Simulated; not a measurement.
System: InGaP₂, space group R3m (No. 160).

Starting cell:
```yaml
crystal:
  lattice:
    - [2.02737, 1.17050, 6.63434]
    - [-2.02737, 1.17050, 6.63434]
    - [0.00000, -2.34101, 6.63434]
  atoms:
    - { symbol: In, position: [0.50025, 0.50025, 0.50025] }
    - { symbol: Ga, position: [0.00022, 0.00022, 0.00022] }
    - { symbol: P, position: [0.11958, 0.11958, 0.11958] }
    - { symbol: P, position: [0.62996, 0.62996, 0.62996] }
```

Method: homogeneous strain of a crystal along one Voigt pattern with engineering shear, fractional coordinates fixed, by plane-wave density functional theory with PAW datasets, free energies less that of the undisturbed cell, pressure positive in compression; scalar-relativistic. Level: r2SCAN, no spin polarisation.

- wave cutoff: 500 eV
- k mesh: 12×12×12
- occupations: Gaussian
- smearing width: 0.05 eV
- k shift: (0, 0, 0) (mesh steps)
- start: as given
- strain pattern: (1, 1, 0, 0, 0, 0) (xx yy zz yz xz xy with engineering shear)

Describe the result: the energy change, tensile stress summed over the strain pattern and pressure against strain. The strain takes the values −0.1500, −0.1125, −0.0750, −0.0375, 0.0000, 0.0375, 0.0750, 0.1125, 0.1312, 0.1500.

The energy rises on both sides of the starting structure, which is therefore the lowest of these points. The energy change is 921 meV/atom at strain −0.1500 and 458 meV/atom at 0.1500; the lowest computed point is at strain 0.0000 (0 meV/atom). The tensile stress summed over the strain pattern rises from −131 GPa at strain −0.1500 to 26 GPa at 0.1500, and changes sign near −0.009. The pressure falls from 48.6 GPa at strain −0.1500 to −10.1 GPa at 0.1500, and changes sign near −0.012.

```json
{"strain": "-0.1500", "energy change (meV/atom)": "921", "tensile stress summed over the strain pattern (GPa)": "-131", "pressure (GPa)": "48.6"}
{"strain": "-0.1125", "energy change (meV/atom)": "432", "tensile stress summed over the strain pattern (GPa)": "-76", "pressure (GPa)": "28.0"}
{"strain": "-0.0750", "energy change (meV/atom)": "151", "tensile stress summed over the strain pattern (GPa)": "-39", "pressure (GPa)": "13.9"}
{"strain": "-0.0375", "energy change (meV/atom)": "21", "tensile stress summed over the strain pattern (GPa)": "-13", "pressure (GPa)": "4.4"}
{"strain": "0.0000", "energy change (meV/atom)": "0", "tensile stress summed over the strain pattern (GPa)": "4", "pressure (GPa)": "-1.9"}
{"strain": "0.0375", "energy change (meV/atom)": "55", "tensile stress summed over the strain pattern (GPa)": "15", "pressure (GPa)": "-5.9"}
{"strain": "0.0750", "energy change (meV/atom)": "161", "tensile stress summed over the strain pattern (GPa)": "21", "pressure (GPa)": "-8.3"}
{"strain": "0.1125", "energy change (meV/atom)": "300", "tensile stress summed over the strain pattern (GPa)": "24", "pressure (GPa)": "-9.6"}
{"strain": "0.1312", "energy change (meV/atom)": "377", "tensile stress summed over the strain pattern (GPa)": "25", "pressure (GPa)": "-9.9"}
{"strain": "0.1500", "energy change (meV/atom)": "458", "tensile stress summed over the strain pattern (GPa)": "26", "pressure (GPa)": "-10.1"}
```

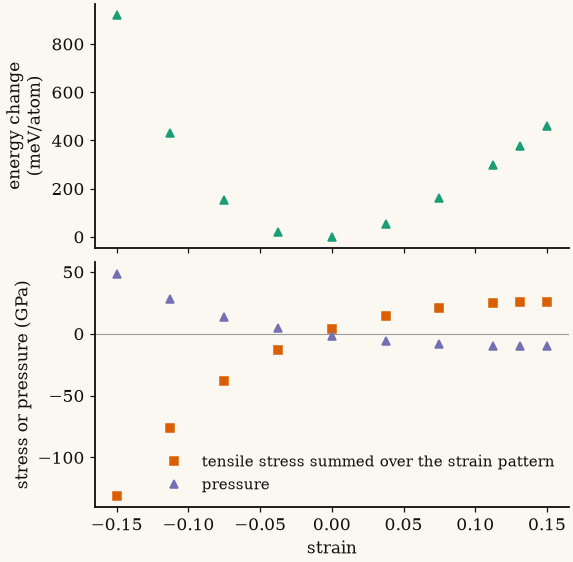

Caveats: reference crystal is not relaxed.

Timing: 10 of the runs behind this (r2SCAN single point; inputs of 4 atoms) took 58 s to 1.8 min of wall time each (median 77 s), on one thread of Arm Neoverse V2 or Intel Xeon at 2.7 GHz. Launch command: `dft run input.yaml --threads 1 --pin off --max-ram 2560MiB --backend cpu --events-out ev --progress --plain --runs-dir out`. The hosts were shared, and the program was a development build.
